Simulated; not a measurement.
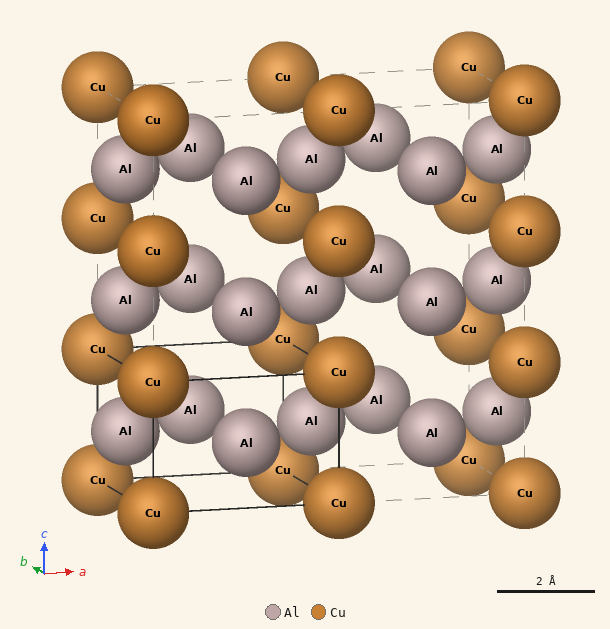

Crystal structure, spheres-only style, seen slightly off an axis. 2×1×3 cells are drawn; the solid outline is the conventional unit cell.

Al2Cu, space group P4/mmm (No. 123), a = 4.02 Å, b = 4.02 Å, c = 2.76 Å, α = 90.00°, β = 90.00°, γ = 90.00°.

Level of theory and settings: DFT PBEsol, scalar-relativistic, plane waves, PAW, an energy cutoff of 420 eV, a 12×12×16 k-point mesh, Gaussian smearing of 0.15 eV, no spin polarisation.

**What is the electronic character?**

No gap: in this calculation bands cross the Fermi level.

**Which way would the volume go on relaxing?**

The computed pressure is 7.0 GPa (compressed: it would expand). The stress isn't hydrostatic: its largest component is 8.2 GPa in size.

The initial geometry was a structure listed in the Materials Project. The cell was then strained or its atoms displaced on purpose. It was run through an electronic-structure code as a DFT input.

At this level of theory the run's own cell isn't at rest (compressed, at 7 GPa), so its distances can differ from those at equilibrium, the more so the softer the solid.

The PBEsol single point behind this (3 atoms in its input) needed 6.2 s (wall time) on 2 threads of Arm Neoverse V1, with a peak memory of 0.43 GiB. Launch command: `dft run input.yaml --threads 2 --pin off --max-ram 5120MiB --backend cpu --events-out ev --progress --plain --runs-dir out`. The host was shared with other jobs. The program was a development build.
